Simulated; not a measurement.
# Run report: AlNi3, geometry relaxation (part 2 of 2)

AlNi3 (P4/mmm, 4 atoms in the cell); DFT PBEsol, scalar-relativistic, plane waves, PAW, spin-polarised; cutoff 420 eV, 14×14×14 k-mesh, Gaussian smearing of 0.1 eV, collinear spins. The structure derives from a Materials Project entry. It belongs to a series of runs on one base structure; here: biaxial strain in the a-b plane, c and atoms relaxed: -1.0 %.

Geometry of the input (Å; fractional positions):
```
3.4839  0.0000  0.0000
0.0000  3.4839  0.0000
0.0000  0.0000  3.5402
Al 0.0000  0.0000  0.0000
Ni 0.0000  0.5000  0.5000
Ni 0.5000  0.0000  0.5000
Ni 0.5000  0.5000  0.0000
```

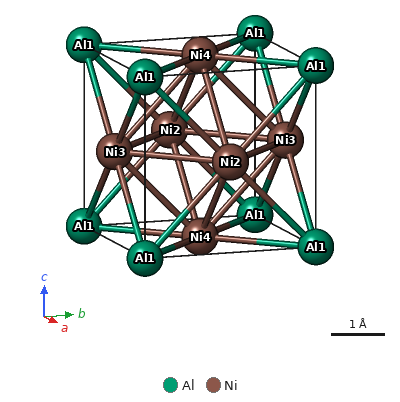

The geometry at step 2 of the log (ball-and-stick view of the cell of the calculation, seen slightly off an axis; atoms are numbered from 1 in the order of the input).

Output, continued:
```
relax step   3: F+E_penalty+E_count = -17941.24626367 eV  Δ(F+E_penalty+E_count) = -4.795e-4 eV  max|allowed force component| = 1.282e-29 eV/Å  Δτ_max = 0.0000 Å  P = +1.661 GPa  Ω = 43.239 Å³  energy of the carried Pulay correction = -9.600e-5 eV  fix = [a, b, gamma]  reactions: a +2.486, b +2.486 GPa  (11 SCF iters, dr2 threshold 4.00e-7 eV, accepted)
Initial wavefunctions: pseudopotential atomic-orbital guess (no wavefunctions were taken with the density)
iter 1 solved again at ethr=8.54e-9 eV; its pass at ethr=3.10e-3 eV (dr2=4.87e-6 eV) is discarded
SCF iter   1: F=—  HF=-17941.246358 eV  |F-HF|=—  |Δ(HF+E_count)|=         —  Δρ=1.66e-4 (↑1.66e-4 ↓1.38e-4)  dr2=8.40e-7  dr2_m=1.36e-7  M=0.676 μB ∫|m|=0.829 μB  β_m=0.65  ethr=8.54e-9  ⟨swp⟩=3.9  Hψ=128951  notcnv=0
preconditioner: auto → none  [metal: Δε(μ)=0.005 eV  Ē_g=7.700 eV  σ=0.100 eV  W_gap=0.03  n_scr=6 (ndim 8)  ℏωp=32.4 eV  f_vac=0.001  D(μ)=3.51/eV (n_scr^D=32)]
SCF iter   2: F=—  HF=-17941.246362 eV  |F-HF|=—  |Δ(HF+E_count)|=   4.60e-6  Δρ=5.86e-5 (↑5.86e-5 ↓4.88e-5)  dr2=1.60e-7  dr2_m=1.65e-8  M=0.676 μB ∫|m|=0.829 μB  β_m=0.61  ethr=1.47e-9  ⟨swp⟩=1.0  Hψ=20160  notcnv=0
SCF iter   3: F=—  HF=-17941.246363 eV  |F-HF|=—  |Δ(HF+E_count)|=   7.28e-7  Δρ=2.10e-5 (↑2.10e-5 ↓1.99e-5)  dr2=3.32e-7  dr2_m=5.13e-10  M=0.676 μB ∫|m|=0.829 μB  β_m=0.44  ethr=2.80e-10  ⟨swp⟩=2.0  Hψ=36037  notcnv=0
SCF iter   4: F=—  HF=-17941.246363 eV  |F-HF|=—  |Δ(HF+E_count)|=   9.26e-8  Δρ=1.16e-6 (↑5.09e-7 ↓1.16e-6)  dr2=6.54e-10  dr2_m=1.14e-10  M=0.676 μB ∫|m|=0.829 μB  β_m=0.53  ethr=2.80e-10  ⟨swp⟩=2.3  Hψ=33275  notcnv=0
SCF iter   5: F=—  HF=-17941.246363 eV  |F-HF|=—  |Δ(HF+E_count)|=   2.15e-9  Δρ=1.48e-6 (↑4.39e-7 ↓1.48e-6)  dr2=9.04e-10  dr2_m=1.72e-10  M=0.676 μB ∫|m|=0.829 μB  β_m=0.53  ethr=1.15e-12  ⟨swp⟩=2.0  Hψ=34747  notcnv=0
SCF iter   6: F=—  HF=-17941.246363 eV  |F-HF|=—  |Δ(HF+E_count)|=   2.14e-9  Δρ=8.49e-7 (↑4.22e-7 ↓8.49e-7)  dr2=1.95e-10  dr2_m=1.07e-10  M=0.676 μB ∫|m|=0.829 μB  β_m=0.69  ethr=1.15e-12  ⟨swp⟩=2.0  Hψ=35290  notcnv=0
SCF iter   7: F=—  HF=-17941.246363 eV  |F-HF|=—  |Δ(HF+E_count)|=   3.10e-8  Δρ=3.82e-7 (↑3.82e-7 ↓3.81e-7)  dr2=1.34e-10  dr2_m=4.31e-12  M=0.676 μB ∫|m|=0.829 μB  β_m=0.78  ethr=1.00e-12  ⟨swp⟩=2.0  Hψ=35710  notcnv=0
SCF iter   8: F=—  HF=-17941.246363 eV  |F-HF|=—  |Δ(HF+E_count)|=  7.93e-10  Δρ=2.55e-7 (↑2.06e-7 ↓2.55e-7)  dr2=6.62e-11  dr2_m=7.14e-13  M=0.676 μB ∫|m|=0.829 μB  β_m=0.82  ethr=1.00e-12  ⟨swp⟩=2.0  Hψ=27251  notcnv=0
SCF iter   9: F=—  HF=-17941.246363 eV  |F-HF|=—  |Δ(HF+E_count)|=  1.38e-10  Δρ=6.69e-8 (↑6.69e-8 ↓5.62e-8)  dr2=3.86e-12  dr2_m=2.21e-14  M=0.676 μB ∫|m|=0.829 μB  β_m=0.90  ethr=1.00e-12  ⟨swp⟩=2.3  Hψ=26544  notcnv=0
SCF iter  10: F=—  HF=-17941.246363 eV  |F-HF|=—  |Δ(HF+E_count)|=  7.28e-12  Δρ=3.81e-8 (↑2.11e-8 ↓3.81e-8)  dr2=8.80e-13  dr2_m=4.46e-14  M=0.676 μB ∫|m|=0.829 μB  β_m=0.81  ethr=1.00e-12  ⟨swp⟩=1.0  Hψ=20160  notcnv=0
SCF iter  11: F=-17941.246363 eV  HF=-17941.246363 eV  |F-HF|=0.00e0  |Δ(HF+E_count)|=  3.64e-12  Δρ=9.07e-9 (↑5.06e-9 ↓9.07e-9)  dr2=6.23e-14  dr2_m=1.82e-15  M=0.676 μB ∫|m|=0.829 μB  ethr=1.00e-12  ⟨swp⟩=3.2  Hψ=76169  notcnv=0
SCF 4 converged in 11 iterations: F = -17941.246363 eV  dr2 = 6.23e-14
relax step   4: F+E_penalty+E_count = -17941.24636302 eV  Δ(F+E_penalty+E_count) = -9.934e-5 eV  max|allowed force component| = 1.272e-29 eV/Å  Δτ_max = 0.0000 Å  P = +1.661 GPa  Ω = 43.239 Å³  fix = [a, b, gamma]  reactions: a +2.485, b +2.485 GPa  stress off target by 1.25e-2 GPa on what of the cell is left free  SCF on the basis re-selected at this cell (its energy is not comparable with the rows above)  (11 SCF iters)
```

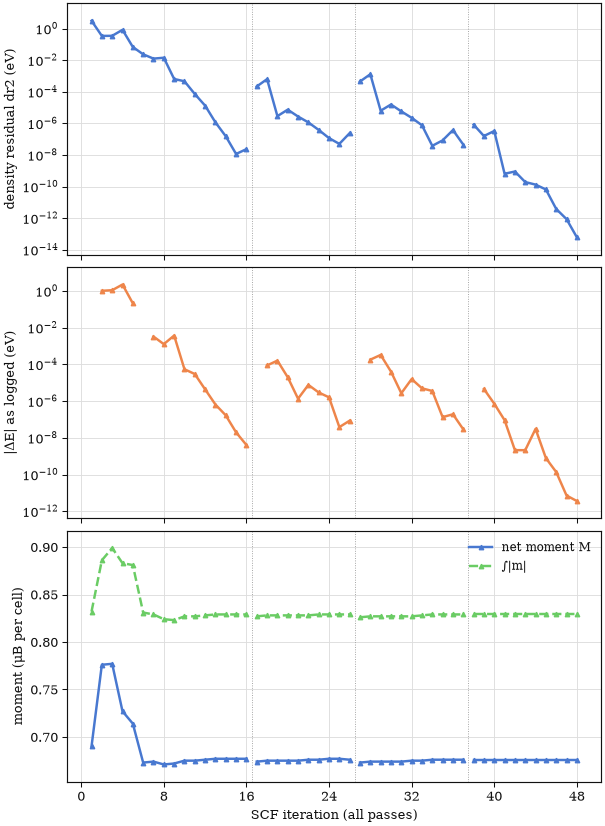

Convergence of the self-consistent field: density residual dr2, size of the energy change and magnetic moment against the SCF iteration. The dotted lines part the SCF passes of the relaxation: geometry steps, rejected trials and re-solves on a re-selected basis. The passes take 16, 10, 11 and 11 iterations. The net moment starts and ends at 0.7 μB per cell.

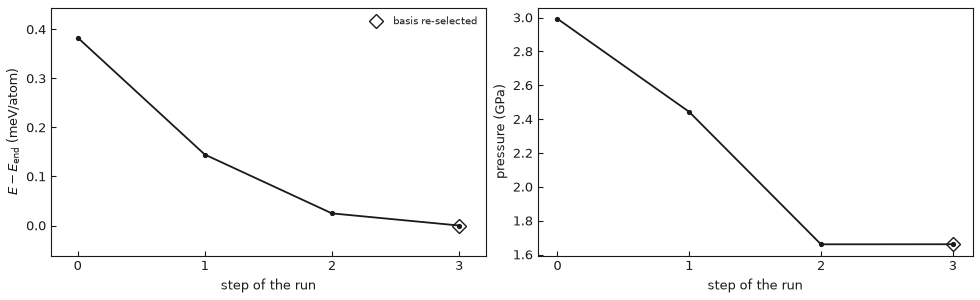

Progress of the relaxation, step by step (the first geometry is step 0 here and step 1 in the log).

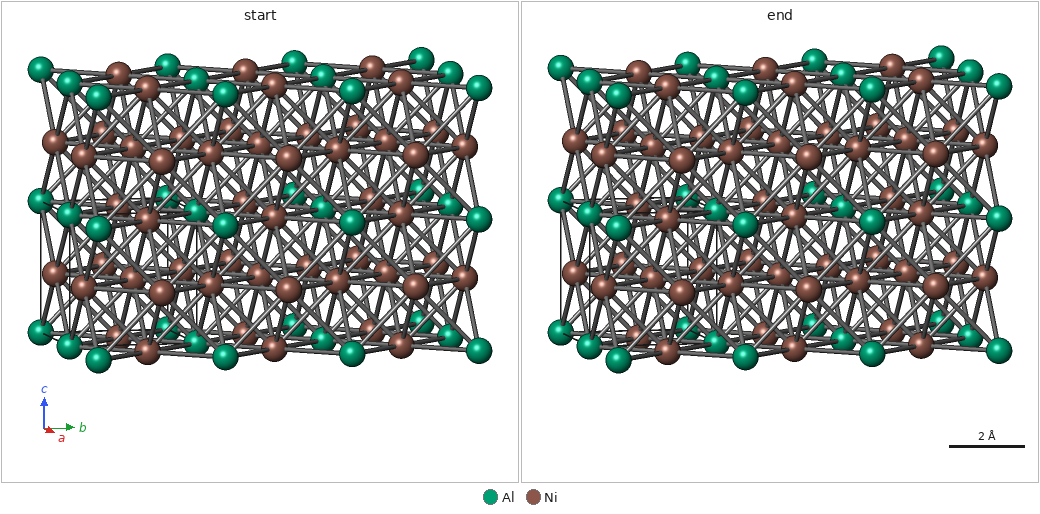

Before (left) and after (right) the relaxation, at one scale (ball-and-stick view of the cell of the calculation, repeated 2 × 3 × 2, seen slightly off an axis). Over 2 geometry steps the energy falls by 0.4 meV per atom. All forces vanish by symmetry, so only the cell relaxes. The pressure goes from 2.99 to 1.66 GPa. The atoms keep their places relative to the cell (all moves are under 0.005 Å). Cell: a = b stay at 3.484 Å, c 3.540 → 3.562 Å (+0.6 %). Volume +0.6 %. Among the contacts that change: Ni2–Ni4 2.483 → 2.491 Å, Al1–Ni2 2.483 → 2.491 Å. The space group, which depends on the tolerance, stays P4/mmm (No. 123). A last SCF at the same geometry on a re-selected plane-wave basis shifts the energy by next to nothing (0.0 meV per atom). (Atoms are counted from 1 in the order of the input.)

```
basis re-selected at this cell: Δ(F+E_penalty+E_count) = -9.934e-5 eV, ΔP = +0.000 GPa vs the last step (what re-selecting the basis moved, of the pressure what is left beyond the Pulay correction that the steps carried, after the strain that the cell walked since its last selection, with what the two solves' SCF thresholds leave and, on support functions, any second-order correction that the steps lacked; it is no measure of the basis error at this ecutwfc). This SCF's stress stands 1.25e-2 GPa from its target on what of the cell is left free (relax.cell.stress_tol is 1.50e-2 GPa) and its largest allowed force component is 1.27e-29 eV/Å (relax.f_tol is 8.00e-3 eV/Å): within both
SCF converged after 11 iterations
Magnetization: 0.6759 μB (28.8379 up, 28.1621 down)
Absolute magnetization: 0.8293 μB (∫|ρ↑−ρ↓|, with the PAW one-centre terms)
Spin contamination: 0.0080 ħ² per cell (⟨S²⟩ above its minimum at these occupations)
Per-site moments (μB) at R_I (Å): [(-0.014060890212349096, 1.0161897466689793), (0.25044379636928576, 1.0161897466689793), (0.2504437963692859, 1.0161897466689793), (0.24417509252841205, 1.0161897466689793)]
Free energy (F): -17941.246363 eV
Harris-Foulkes:  -17941.246363 eV  (|F-HF|=0.00e0)
Internal energy: -17941.228795 eV  (E = F + TS)
E sigma→0 (E₀):  -17941.237579 eV
Entropy (-TS):   -0.017568 eV (-4.392 meV/atom)
Fermi energy:    16.537680 eV
--- Per-component energies (eV) ---
  E_band       = -893.867706
  E_kinetic    = 880.913283
  E_local      = -11815.004639  (includes V_loc(G=0)·N_el)
  E_nonlocal   = 1919.457663
  E_hartree    = 5029.673637
  E_xc         = -296.703354
  E_vxc        = -362.205447  (∫ρ·V_xc dr)
  E_paw        = -5240.798104  (= ΣΔE_a)
  E_vpaw       = -1576.377287  (= ΣTr[D̂ρ^β])
  E_aug_tail   = 0.001480  (compensation charges beyond the density's cutoff)
  E_ewald      = -8419.379766
  E_core_change = 0.611006  (= ΣΔE_core)
  E_smearing   = -0.017568  (= −TS)
  E_closure    = 0.000000  (closes the sum)
  Σ components = -17941.246363   (vs F -17941.246363, Δ=0.00e0)
--- Forces (eV/Å), atoms counted from 1 ---
  atom   1  Al     0.00000000     0.00000000     0.00000000
  atom   2  Ni    -0.00000000     0.00000000     0.00000000
  atom   3  Ni    -0.00000000     0.00000000     0.00000000
  atom   4  Ni     0.00000000    -0.00000000     0.00000000
  max |Σ_I F_I| component: 7.89e-31 eV/Å
--- Stress (GPa, compression-positive) ---
        2.485099      -0.000000      -0.000000
       -0.000000       2.485099       0.000000
       -0.000000       0.000000       0.012538
  P = ⅓ Tr σ = 1.6609 GPa (16.609 kbar)
--- Band table (eV; the first three rows and the last of 576) ---
  k-point 0 ↑: bands = ["-86.3407", "-86.3081", "-86.2949", "-46.9406", "-46.9402", "-46.9402", "-46.8606", "-46.8606", "-46.8500", "-46.7857", "-46.7746", "-46.7746", "6.2234", "11.9401", "12.6310", "12.6699", "13.0285", "13.0285", "13.0413", "15.0358", "15.1281", "15.1281", "15.9207", "16.0345", "16.3004", "16.4710", "16.4710", "16.5629", "17.0320", "17.5202", "17.5202", "23.0903", "23.4398", "24.2733", "28.9033"]
  k-point 1 ↑: bands = ["-86.3403", "-86.3084", "-86.2949", "-46.9391", "-46.9391", "-46.9388", "-46.8612", "-46.8612", "-46.8500", "-46.7877", "-46.7752", "-46.7752", "6.2860", "11.9577", "12.5919", "12.7099", "13.0410", "13.0410", "13.0557", "15.0197", "15.0933", "15.0933", "15.8772", "16.0343", "16.2757", "16.3120", "16.3120", "16.5629", "16.7926", "17.7589", "17.7589", "23.3935", "23.4303", "24.3744", "28.6991"]
  k-point 2 ↑: bands = ["-86.3391", "-86.3096", "-86.2948", "-46.9358", "-46.9358", "-46.9335", "-46.8629", "-46.8629", "-46.8502", "-46.7935", "-46.7767", "-46.7767", "6.4726", "11.9803", "12.4825", "12.8267", "13.0776", "13.0776", "13.0974", "14.9733", "14.9933", "14.9933", "15.7211", "16.0303", "16.0322", "16.0322", "16.2055", "16.2855", "16.5630", "18.2759", "18.2759", "23.4023", "23.8726", "24.9312", "27.7089"]
  k-point 287 ↓: bands = ["-86.0223", "-85.9954", "-85.9954", "-46.6618", "-46.6618", "-46.6509", "-46.6295", "-46.5290", "-46.5290", "-46.5048", "-46.4416", "-46.4166", "10.7225", "12.5170", "12.5229", "12.5229", "14.3131", "14.3131", "14.3923", "14.5846", "14.5846", "14.6792", "15.3236", "15.3623", "15.3623", "15.5597", "15.6779", "16.1744", "16.6226", "16.6686", "16.6686", "20.3355", "20.8279", "20.9557", "20.9557"]
--- Relaxed structure (3 steps of the walk, 3 accepted, 1 SCFs on fresh bases) ---
  F+E_penalty+E_count = -17941.24636302 eV   max|allowed force component| = 1.272e-29 eV/Å   (the final SCF, on the basis selected at the relaxed cell)
  cell:  # Å, volume = 43.2392 Å³
    - [3.4839013859, -1.3318732799355914e-112, 3.10098266416257e-33]
    - [-1.3318732799355914e-112, 3.4839013859, 7.483066274523576e-37]
    - [3.1510995557545804e-33, 7.60400471948499e-37, 3.5624240269033165]
  atoms:
    - { symbol: Al, position: [-5.1825787325944635e-36, -2.5912893662096386e-35, -6.162683706441406e-36] }
    - { symbol: Ni, position: [-1.5547736197294768e-35, 0.5, 0.5] }
    - { symbol: Ni, position: [0.5, 2.5912893662724855e-35, 0.5] }
    - { symbol: Ni, position: [0.5, 0.5, 6.162683706410382e-36] }
--- Löwdin populations: 4 sites ---
  site symbol       q [e]    m [muB]
     0     Al      3.5391    -0.0376
     1     Ni     17.6283     0.2477
     2     Ni     17.6283     0.2477
     3     Ni     17.6275     0.2412
  spilling = 0.010121 (of n_electrons = 57.000000)
```

Trajectory as extended XYZ (Å, eV, eV/Å), 4 frames, from step=1 to step=4:
```
4
Lattice="3.4839 0.0000 0.0000 0.0000 3.4839 0.0000 0.0000 0.0000 3.5402" Properties=species:S:1:pos:R:3:forces:R:3 step=1 energy=-17941.24483 pressure_GPa=2.99
Al    0.0000    0.0000    0.0000    0.0000   0.0000   0.0000
Ni    0.0000    1.7420    1.7701    0.0000   0.0000   0.0000
Ni    1.7420    0.0000    1.7701    0.0000   0.0000   0.0000
Ni    1.7420    1.7420    0.0000    0.0000   0.0000   0.0000
4
Lattice="3.4839 0.0000 0.0000 0.0000 3.4839 0.0000 0.0000 0.0000 3.5493" Properties=species:S:1:pos:R:3:forces:R:3 step=2 energy=-17941.24578 pressure_GPa=2.44
Al    0.0000    0.0000    0.0000    0.0000   0.0000   0.0000
Ni    0.0000    1.7420    1.7746    0.0000   0.0000   0.0000
Ni    1.7420    0.0000    1.7746    0.0000   0.0000   0.0000
Ni    1.7420    1.7420    0.0000    0.0000   0.0000   0.0000
4
Lattice="3.4839 0.0000 0.0000 0.0000 3.4839 0.0000 0.0000 0.0000 3.5624" Properties=species:S:1:pos:R:3:forces:R:3 step=3 energy=-17941.24626 pressure_GPa=1.66
Al    0.0000    0.0000    0.0000    0.0000   0.0000   0.0000
Ni    0.0000    1.7420    1.7812    0.0000   0.0000   0.0000
Ni    1.7420    0.0000    1.7812    0.0000   0.0000   0.0000
Ni    1.7420    1.7420    0.0000    0.0000   0.0000   0.0000
4
Lattice="3.4839 0.0000 0.0000 0.0000 3.4839 0.0000 0.0000 0.0000 3.5624" Properties=species:S:1:pos:R:3:forces:R:3 step=4 energy=-17941.24636 pressure_GPa=1.66
Al    0.0000    0.0000    0.0000    0.0000   0.0000   0.0000
Ni    0.0000    1.7420    1.7812    0.0000   0.0000   0.0000
Ni    1.7420    0.0000    1.7812    0.0000   0.0000   0.0000
Ni    1.7420    1.7420    0.0000    0.0000   0.0000   0.0000
```

Time and hardware: the PBEsol cell relaxation behind this (4 atoms in its input) needed 2.2 min of wall time on one thread of Intel Xeon Platinum 8559C (Emerald Rapids), with a peak memory of 0.88 GiB. Command: `dft run input.yaml --threads 1 --pin off --max-ram 2560MiB --backend cpu --events-out ev --progress --plain --runs-dir out`. The host was shared, and the program was a development build.
